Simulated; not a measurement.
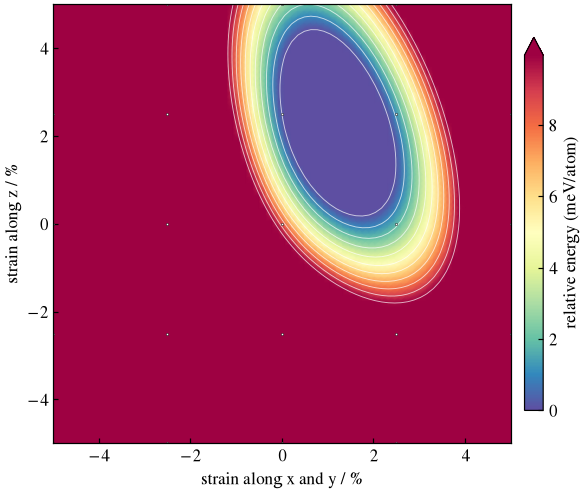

Cu (P6_3/mmc, No. 194; 2 atoms in the cell). The cell is strained homogeneously, by one strain along x and y and another along z, with fractional coordinates fixed (x along [1 0 0], z along [0 0 1] of the conventional cell). First axis: strain along x and y. Second axis: strain along z. The scan uses a 5 × 5 grid. Energies are in meV/atom, from the lowest grid point. The reference cell is the one listed in the database, not relaxed at this level. Computed with an electronic-structure code, DFT PBE, scalar-relativistic, plane waves, PAW. Settings: cutoff 420 eV, k-mesh 24×24×12 in the order of the run's cell vectors, gaussian smearing 0.15 eV, no spin polarisation.

Drawn: a smooth colour map with a few white contour lines, dots at the grid points, one colour for all values above the top of the scale. Between grid points the surface is interpolated.

**Estimate the clamped-ion elastic constants that this map fixes.**

With the cell volume of 22.9 Å³, the curvatures of the interpolated surface at its minimum give C₁₁ + C₂₂ + 2C₁₂ ≈ 690 GPa, C₃₃ ≈ 250 GPa and C₁₃ + C₂₃ ≈ 167 GPa (clamped ions, Cartesian axes of the cell). A stretch of 1 % along z with free sides (kept equal in x and y) would change the in-plane lengths by about −0.24 %.
